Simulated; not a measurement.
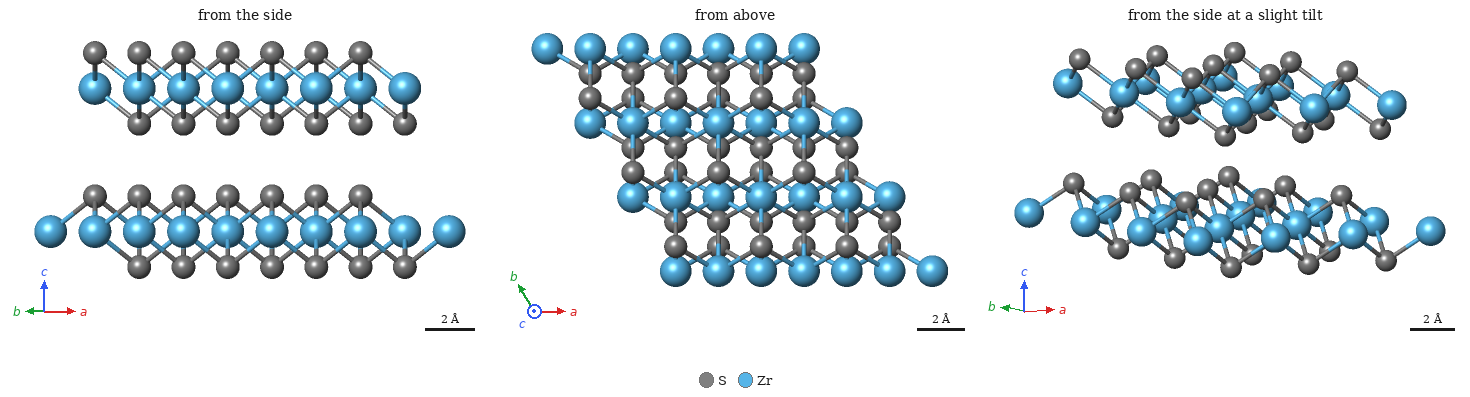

A ball-and-stick picture of a periodic slab, seen from the side, from above and from the side at a slight tilt. The surface normal points up in side views; the vacuum is left out. 3×3 cells are drawn in the plane, with atoms at the edges repeated.

The cell holds 2 Zr, 4 S.

**Give the termination of both faces.**

The top face ends in S, the bottom face in S. The two faces are alike.

**What is the thickness of the slab?**

About 9 Å from the lowest to the highest atom.

**Write the layer sequence, upper face first.**

Six planes: S / Zr / S / S / Zr / S.

Provenance: a structure based on an entry of the Crystallography Open Database, from which a slab or single sheet was cut. The atoms were relaxed in a fixed cell with the program, DFT PBE+D3(BJ), scalar-relativistic, plane waves, PAW.

Run time: the PBE+D3(BJ) relaxation behind this (6 atoms in its input) took 2.9 min of wall time on 2 threads of Intel Xeon Platinum 8259CL (Skylake/Cascade Lake), with a peak memory of 1 GiB. The host was shared, so the time is rough. The program was a development build.
